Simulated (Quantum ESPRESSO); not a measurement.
# Geometry relaxation of WC (part 2 of 2)

The same run, continued: WC (2 atoms in the cell); Kohn-Sham DFT of a periodic cell, B86bPBE, PseudoDojo 0.4.1 SR LDA standard, no spin polarisation (Quantum ESPRESSO 7.5); cutoff 1115.67 eV, 6×6×6 k-mesh, Gaussian smearing of 0.2 eV. The structure derives from a Materials Project entry.

Geometry of the input (Å; fractional positions):
```
0.0000  2.1927  2.1927
2.1927  0.0000  2.1927
2.1927  2.1927  0.0000
W  0.9988  0.9989  0.0242
C  0.5012  0.5011  0.4758
```

What the program printed, continued:
```
     the Fermi energy is    21.6220 ev

!    total energy              =    -164.31234254 Ry
     estimated scf accuracy    <          6.9E-11 Ry
     smearing contrib. (-TS)   =      -0.00189945 Ry
     internal energy E=F+TS    =    -164.31044309 Ry

     The total energy is F=E-TS. E is the sum of the following terms:
     one-electron contribution =     -11.93960158 Ry
     hartree contribution      =      17.35684127 Ry
     xc contribution           =     -37.72947428 Ry
     ewald contribution        =    -131.99820849 Ry

     convergence has been achieved in   7 iterations

     Forces acting on atoms (cartesian axes, Ry/au):

     atom    1 type  1   force =    -0.01125014   -0.01119509    0.00110180
     atom    2 type  2   force =     0.01125014    0.01119509   -0.00110180

     Total force =     0.022499     Total SCF correction =     0.000013
     Energy error            =      2.0E-03 Ry
     Gradient error          =      1.1E-02 Ry/Bohr

     number of scf cycles    =   3
     number of bfgs steps    =   2

     energy             old  =    -164.3103392358 Ry
     energy             new  =    -164.3123425419 Ry

     CASE: energy            _new < energy            _old

     new trust radius        =       0.0503452677 bohr
     new conv_thr            =       0.0000000001 Ry

ATOMIC_POSITIONS (alat)
W                0.7074102174        0.7074078887        1.4141743584
C                0.7068033454        0.7068056740        0.7071459858

     NEW-OLD atomic charge density approx. for the potential

     Self-consistent Calculation

     iteration #  1     ecut=    82.00 Ry     beta= 0.50
     Davidson diagonalization with overlap
     ethr =  1.00E-06,  avg # of iterations =  9.6

     total energy              =    -164.31307092 Ry
     estimated scf accuracy    <       0.00079254 Ry

     iteration #  2     ecut=    82.00 Ry     beta= 0.50
     Davidson diagonalization with overlap
     ethr =  4.40E-06,  avg # of iterations =  2.0

     total energy              =    -164.31315385 Ry
     estimated scf accuracy    <       0.00003387 Ry

     iteration #  3     ecut=    82.00 Ry     beta= 0.50
     Davidson diagonalization with overlap
     ethr =  1.88E-07,  avg # of iterations =  2.0

     total energy              =    -164.31315927 Ry
     estimated scf accuracy    <       0.00000202 Ry

     iteration #  4     ecut=    82.00 Ry     beta= 0.50
     Davidson diagonalization with overlap
     ethr =  1.12E-08,  avg # of iterations =  1.9

     total energy              =    -164.31315961 Ry
     estimated scf accuracy    <       0.00000058 Ry

     iteration #  5     ecut=    82.00 Ry     beta= 0.50
     Davidson diagonalization with overlap
     ethr =  3.23E-09,  avg # of iterations =  1.0

     total energy              =    -164.31315971 Ry
     estimated scf accuracy    <       0.00000003 Ry

     iteration #  6     ecut=    82.00 Ry     beta= 0.50
     Davidson diagonalization with overlap
     ethr =  1.91E-10,  avg # of iterations =  2.0

     total energy              =    -164.31315971 Ry
     estimated scf accuracy    <          8.9E-10 Ry

     iteration #  7     ecut=    82.00 Ry     beta= 0.50
     Davidson diagonalization with overlap
     ethr =  4.95E-12,  avg # of iterations =  2.5

     End of self-consistent calculation

     Number of k-points >= 100: set verbosity='high' to print the bands.

     the Fermi energy is    21.6342 ev

!    total energy              =    -164.31315971 Ry
     estimated scf accuracy    <          9.6E-11 Ry
     smearing contrib. (-TS)   =      -0.00185344 Ry
     internal energy E=F+TS    =    -164.31130628 Ry

     The total energy is F=E-TS. E is the sum of the following terms:
     one-electron contribution =     -11.90759836 Ry
     hartree contribution      =      17.34027168 Ry
     xc contribution           =     -37.72739654 Ry
     ewald contribution        =    -132.01658305 Ry

     convergence has been achieved in   7 iterations

     Forces acting on atoms (cartesian axes, Ry/au):

     atom    1 type  1   force =    -0.00050496   -0.00050110    0.00006525
     atom    2 type  2   force =     0.00050496    0.00050110   -0.00006525

     Total force =     0.001010     Total SCF correction =     0.000027
     Energy error            =      8.2E-04 Ry
     Gradient error          =      5.0E-04 Ry/Bohr

     number of scf cycles    =   4
     number of bfgs steps    =   3

     energy             old  =    -164.3123425419 Ry
     energy             new  =    -164.3131597132 Ry

     CASE: energy            _new < energy            _old

     new trust radius        =       0.0023664047 bohr
     new conv_thr            =            5.0E-12 Ry

ATOMIC_POSITIONS (alat)
W                0.7071247175        0.7071239516        1.4142051576
C                0.7070888453        0.7070896111        0.7071151866

     NEW-OLD atomic charge density approx. for the potential

     Self-consistent Calculation

     iteration #  1     ecut=    82.00 Ry     beta= 0.50
     Davidson diagonalization with overlap
     ethr =  1.00E-06,  avg # of iterations =  3.0

     Threshold (ethr) on eigenvalues was too large:
     Diagonalizing with lowered threshold

     Davidson diagonalization with overlap
     ethr =  8.77E-09,  avg # of iterations =  3.8

     total energy              =    -164.31316130 Ry
     estimated scf accuracy    <       0.00000177 Ry

     iteration #  2     ecut=    82.00 Ry     beta= 0.50
     Davidson diagonalization with overlap
     ethr =  9.82E-09,  avg # of iterations =  2.0

     total energy              =    -164.31316149 Ry
     estimated scf accuracy    <       0.00000008 Ry

     iteration #  3     ecut=    82.00 Ry     beta= 0.50
     Davidson diagonalization with overlap
     ethr =  4.18E-10,  avg # of iterations =  2.0

     total energy              =    -164.31316150 Ry
     estimated scf accuracy    <          3.9E-09 Ry

     iteration #  4     ecut=    82.00 Ry     beta= 0.50
     Davidson diagonalization with overlap
     ethr =  2.14E-11,  avg # of iterations =  2.0

     total energy              =    -164.31316150 Ry
     estimated scf accuracy    <          6.7E-10 Ry

     iteration #  5     ecut=    82.00 Ry     beta= 0.50
     Davidson diagonalization with overlap
     ethr =  3.75E-12,  avg # of iterations =  1.7

     total energy              =    -164.31316150 Ry
     estimated scf accuracy    <          7.7E-11 Ry

     iteration #  6     ecut=    82.00 Ry     beta= 0.50
     Davidson diagonalization with overlap
     ethr =  4.26E-13,  avg # of iterations =  2.0

     End of self-consistent calculation

     Number of k-points >= 100: set verbosity='high' to print the bands.

     the Fermi energy is    21.6342 ev

!    total energy              =    -164.31316150 Ry
     estimated scf accuracy    <          1.9E-12 Ry
     smearing contrib. (-TS)   =      -0.00185332 Ry
     internal energy E=F+TS    =    -164.31130819 Ry

     The total energy is F=E-TS. E is the sum of the following terms:
     one-electron contribution =     -11.90754433 Ry
     hartree contribution      =      17.34025424 Ry
     xc contribution           =     -37.72739347 Ry
     ewald contribution        =    -132.01662463 Ry

     convergence has been achieved in   6 iterations

     Forces acting on atoms (cartesian axes, Ry/au):

     atom    1 type  1   force =    -0.00003018   -0.00002890    0.00001403
     atom    2 type  2   force =     0.00003018    0.00002890   -0.00001403

     Total force =     0.000062     Total SCF correction =     0.000007
     SCF correction compared to forces is large: reduce conv_thr to get better values
     Energy error            =      1.8E-06 Ry
     Gradient error          =      3.0E-05 Ry/Bohr

     bfgs converged in   5 scf cycles and   4 bfgs steps
     (criteria: energy <  1.0E-05 Ry, force <  4.0E-04 Ry/Bohr)

     End of BFGS Geometry Optimization

     Final energy             =    -164.3131615045 Ry

     File ./tmp/pwscf.bfgs deleted, as requested
Begin final coordinates

ATOMIC_POSITIONS (alat)
W                0.7071247175        0.7071239516        1.4142051576
C                0.7070888453        0.7070896111        0.7071151866
End final coordinates

=------------------------------------------------------------------------------=
   JOB DONE.
=------------------------------------------------------------------------------=
```

Trajectory as extended XYZ (Å, eV, eV/Å), 5 frames, from step=0 to step=4:
```
2
Lattice="0.0000 2.1927 2.1927 2.1927 0.0000 2.1927 2.1927 2.1927 0.0000" Properties=species:S:1:pos:R:3:forces:R:3 step=0 energy=-2235.51905
W     2.2435    2.2433    4.3805   -0.7174  -0.7149   0.0658
C     2.1419    2.1421    2.1976    0.7174   0.7149  -0.0658
2
Lattice="0.0000 2.1927 2.1927 2.1927 0.0000 2.1927 2.1927 2.1927 0.0000" Properties=species:S:1:pos:R:3:forces:R:3 step=1 energy=-2235.55605
W     2.2287    2.2285    4.3818   -0.5385  -0.5363   0.0528
C     2.1567    2.1568    2.1962    0.5385   0.5363  -0.0528
2
Lattice="0.0000 2.1927 2.1927 2.1927 0.0000 2.1927 2.1927 2.1927 0.0000" Properties=species:S:1:pos:R:3:forces:R:3 step=2 energy=-2235.58331
W     2.2125    2.2124    4.3834   -0.2893  -0.2878   0.0283
C     2.1729    2.1730    2.1947    0.2893   0.2878  -0.0283
2
Lattice="0.0000 2.1927 2.1927 2.1927 0.0000 2.1927 2.1927 2.1927 0.0000" Properties=species:S:1:pos:R:3:forces:R:3 step=3 energy=-2235.59443
W     2.1936    2.1936    4.3852   -0.0130  -0.0129   0.0017
C     2.1917    2.1917    2.1928    0.0130   0.0129  -0.0017
2
Lattice="0.0000 2.1927 2.1927 2.1927 0.0000 2.1927 2.1927 2.1927 0.0000" Properties=species:S:1:pos:R:3:forces:R:3 step=4 energy=-2235.59445
W     2.1927    2.1927    4.3853   -0.0008  -0.0007   0.0004
C     2.1926    2.1926    2.1927    0.0008   0.0007  -0.0004
```

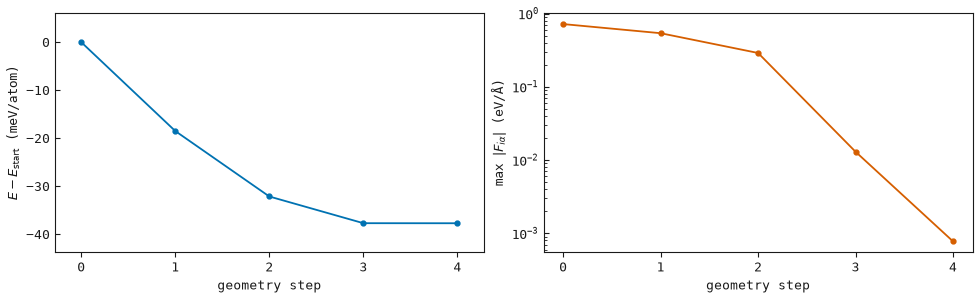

Fig. 1: Progress of the relaxation, step by step (steps are counted from 0).

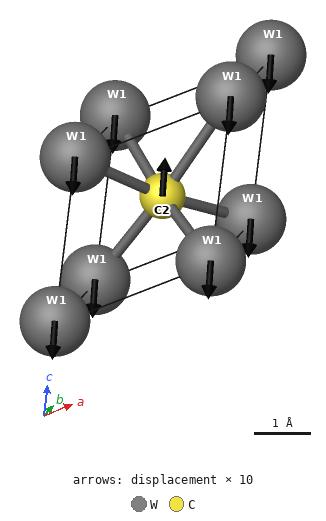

Fig. 2: The starting structure with the displacements as black arrows, magnified 10 times (ball-and-stick view of the cell of the calculation, seen slightly off an axis). After 4 geometry steps the energy has fallen by 37.7 meV per atom. The largest force component goes from 0.72 to 0.00078 eV/Å. The largest moves, 0.072 Å, are those of W1 and C2. By element the largest moves are W 0.072 Å, C 0.072 Å. The cell doesn't change. Among the contacts that change: W1–C2 2.296 → 2.193 Å. Among the angles that change: C2–W1–C2 172.5° → 180.0°, W1–C2–W1 172.5° → 180.0°, C2–W1–C2 95.5° → 90.0°. The space group (tolerance 0.01 Å) goes from Cm (No. 8) to Fm-3m (No. 225). (Atoms are counted from 1 in the order of the input.)

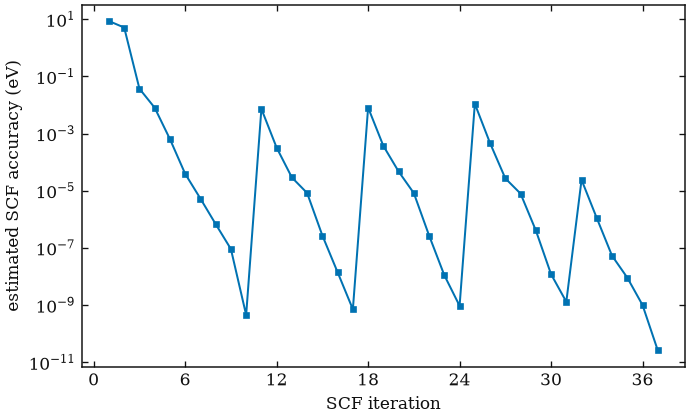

Fig. 3: Convergence of the self-consistent field: estimated SCF accuracy against the iteration. The field takes 37 iterations in all.

Key numbers:

| quantity | value |
| --- | --- |
| outcome | converged |
| space group (tolerance 0.01 Å) | Cm (8) → Fm-3m (225) |
| electrons treated | 18 |
| free energy | −2235.5945 eV |
| Fermi energy | 21.634 eV |
| gap on the k-point mesh | none (metallic) |
| final volume | 21.08 Å³ |
| largest force (length of the vector) at the end | 0.001 eV/Å |
| final cell | a = 3.101 Å, b = 3.101 Å, c = 3.101 Å, α = 60.00°, β = 60.00°, γ = 60.00° |
| wall time | 2.1 min |
| peak memory | 0.09 GiB |

Further notes kept with the run: potentials made for another functional. Notes on the run: SCF correction compared to forces is large. Points of doubt noted for this run: coarse mesh; potentials made for another functional. Spin–orbit coupling is left out, which matters for W.

Hardware: one thread of Intel Xeon Platinum 8488C (Sapphire Rapids). The host was shared with other jobs.
